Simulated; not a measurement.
System: Ga$_{24}$P$_{25}$ (cell charge +1, with a compensating background) (cell with a defect).

Input file:

```
crystal:
  lattice:
    - [7.7621949439, 0.0, -6.3938253771]
    - [-3.881097472, -6.7222580106, -6.3938253771]
    - [-3.881097472, 6.7222580106, -6.3938253771]
  atoms:
    - { symbol: Ga, position: [0.1668160773, 0.335482869, 0.0013442182] }
    - { symbol: Ga, position: [0.3336628266, 0.500989037, 0.6657398915] }
    - { symbol: Ga, position: [0.0013442182, 0.1668160773, 0.335482869] }
    - { symbol: Ga, position: [0.8314004782, 0.4941956272, 0.1705442086] }
    - { symbol: Ga, position: [0.4941956272, 0.1705442086, 0.8314004782] }
    - { symbol: Ga, position: [0.6657398915, 0.3336628266, 0.500989037] }
    - { symbol: Ga, position: [0.335482869, 0.0013442182, 0.1668160773] }
    - { symbol: Ga, position: [0.0021417986, 0.6625259722, 0.8323022023] }
    - { symbol: Ga, position: [0.1705442086, 0.8314004782, 0.4941956272] }
    - { symbol: Ga, position: [0.6625259722, 0.8323022023, 0.0021417986] }
    - { symbol: Ga, position: [0.8323022023, 0.0021417986, 0.6625259722] }
    - { symbol: Ga, position: [0.500989037, 0.6657398915, 0.3336628266] }
    - { symbol: Ga, position: [0.8329494935, 0.170592249, 0.00252536] }
    - { symbol: Ga, position: [0.0007807114, 0.335161217, 0.6665431864] }
    - { symbol: Ga, position: [0.6665431864, 0.0007807114, 0.335161217] }
    - { symbol: Ga, position: [0.4983037469, 0.3331157417, 0.1670967244] }
    - { symbol: Ga, position: [0.170592249, 0.00252536, 0.8329494935] }
    - { symbol: Ga, position: [0.3331157417, 0.1670967244, 0.4983037469] }
    - { symbol: Ga, position: [0.00252536, 0.8329494935, 0.170592249] }
    - { symbol: Ga, position: [0.6660973652, 0.5001117851, 0.8337263356] }
    - { symbol: Ga, position: [0.8337263356, 0.6660973652, 0.5001117851] }
    - { symbol: Ga, position: [0.335161217, 0.6665431864, 0.0007807114] }
    - { symbol: Ga, position: [0.5001117851, 0.8337263356, 0.6660973652] }
    - { symbol: Ga, position: [0.1670967244, 0.4983037469, 0.3331157417] }
    - { symbol: P, position: [0.0431413197, 0.2127789556, 0.8750425204] }
    - { symbol: P, position: [0.2092813863, 0.3754446661, 0.5417636171] }
    - { symbol: P, position: [0.8750425204, 0.0431413197, 0.2127789556] }
    - { symbol: P, position: [0.7051569852, 0.3765577016, 0.043055228] }
    - { symbol: P, position: [0.3765577016, 0.043055228, 0.7051569852] }
    - { symbol: P, position: [0.5417636171, 0.2092813863, 0.3754446661] }
    - { symbol: P, position: [0.2127789556, 0.8750425204, 0.0431413197] }
    - { symbol: P, position: [0.8741797886, 0.541798491, 0.7085251431] }
    - { symbol: P, position: [0.043055228, 0.7051569852, 0.3765577016] }
    - { symbol: P, position: [0.541798491, 0.7085251431, 0.8741797886] }
    - { symbol: P, position: [0.7085251431, 0.8741797886, 0.541798491] }
    - { symbol: P, position: [0.3754446661, 0.5417636171, 0.2092813863] }
    - { symbol: P, position: [0.0419729328, 0.3739805653, 0.2098689632] }
    - { symbol: P, position: [0.2113325009, 0.5423003618, 0.8756712916] }
    - { symbol: P, position: [0.8756712916, 0.2113325009, 0.5423003618] }
    - { symbol: P, position: [0.7085297657, 0.5411471564, 0.3771727225] }
    - { symbol: P, position: [0.3739805653, 0.2098689632, 0.0419729328] }
    - { symbol: P, position: [0.5411471564, 0.3771727225, 0.7085297657] }
    - { symbol: P, position: [0.2098689632, 0.0419729328, 0.3739805653] }
    - { symbol: P, position: [0.8748812905, 0.7050833008, 0.0444774745] }
    - { symbol: P, position: [0.0444774745, 0.8748812905, 0.7050833008] }
    - { symbol: P, position: [0.5423003618, 0.8756712916, 0.2113325009] }
    - { symbol: P, position: [0.7050833008, 0.0444774745, 0.8748812905] }
    - { symbol: P, position: [0.3771727225, 0.7085297657, 0.5411471564] }
    - { symbol: P, position: [0.9311829389, 0.9311829389, 0.9311829389] }
  host:
    lattice:
      - [3.881097472, 0.0, 0.0]
      - [-1.940548736, 3.3611290053, 0.0]
      - [0.0, 0.0, 6.3938253771]
    atoms:
      - { symbol: Ga, position: [0.6666666667, 0.3333333333, 0.4999503391] }
      - { symbol: Ga, position: [0.3333333333, 0.6666666667, -4.96609e-05] }
      - { symbol: P, position: [0.6666666667, 0.3333333333, 0.8740496609] }
      - { symbol: P, position: [0.3333333333, 0.6666666667, 0.3740496609] }
total_charge: 1
basis:
  ecutwfc: 420
  xc_grid: 2
kpoints:
  mp_grid: { grid: [2, 2, 2], shift: [0.5, 0.5, 0.5] }
hamiltonian:
  xc: pbe
scf:
  occupations: { method: gaussian, width: 0.01 }
output:
  forces: true
  stress: false
  eigenvalues: true
  charged_corrections:
    defect_position: [0.94047619, 0.94047619, 0.94047619]
    epsilon: [[12.175, 0.0, 0.0], [0.0, 12.175, 0.0], [0.0, 0.0, 12.9624]]
  write_density: true
  write_potential: true
  elf: true
  volumetric_format: npy
relax:
  adjacent_minimum: "off"
  f_tol: 0.025
  max_steps: 45
```

Run with:

```sh
dft run input.yaml --threads 4 --pin off --max-ram 10240MiB --backend cpu --events-out ev --progress --plain --runs-dir out
```

The fields are those of the run's last geometry, not of the input's.

Theory: DFT PBE, scalar-relativistic, plane waves, PAW.

Q: What will maps of the valence pseudo-density and electron localisation function show?

A: Ga–P (2.35 Å): ρ is about 0.56 e/Å³ halfway; the ELF peaks at about 0.90 in the valence shell of P, 0.9 Å from its nucleus, and is about 0.75 at the midpoint.
Ga–P (2.38 Å): the density is about 0.53 e/Å³ at the midpoint; the ELF peaks at about 0.90 in the valence shell of P, 0.9 Å from its nucleus, and is about 0.75 at the midpoint.

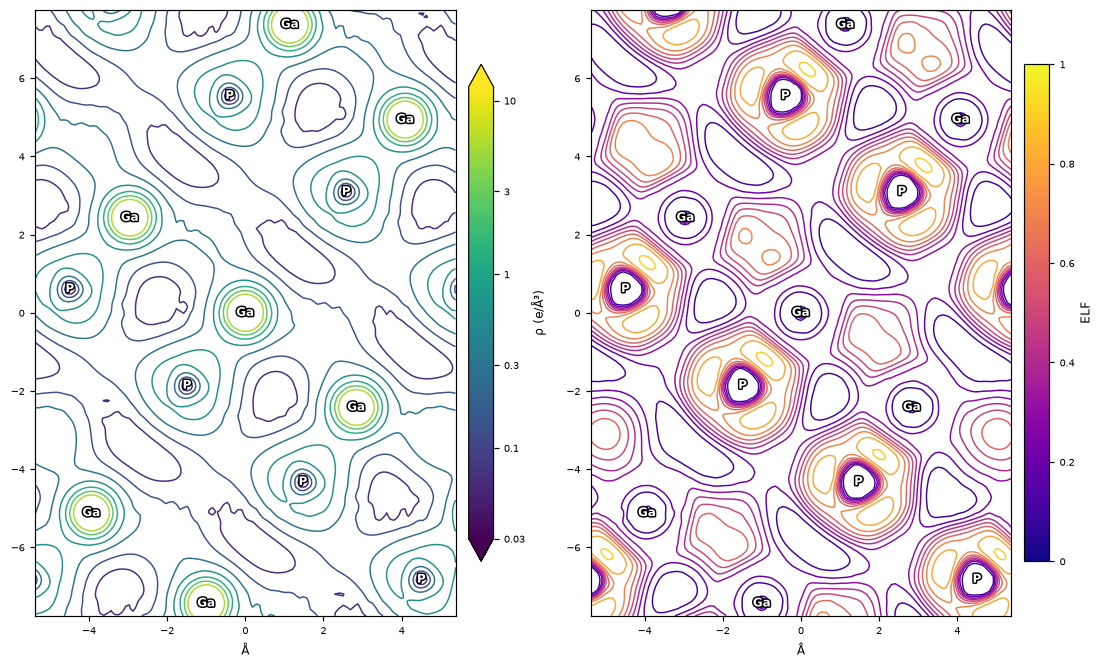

Computed valence pseudo-density and electron localisation function on the (101̄) plane of the calculation cell, in this order. 

The density is the valence pseudo-density of a PAW calculation; it isn't the true density close to the nuclei.

Timing: the PBE relaxation behind this (49 atoms in its input) needed 5.3 min of wall time on 4 threads of virtual AMD Turin (Zen 5), with a peak memory of 2.7 GiB. The machine was shared, so the time is rough. The program was a development build.
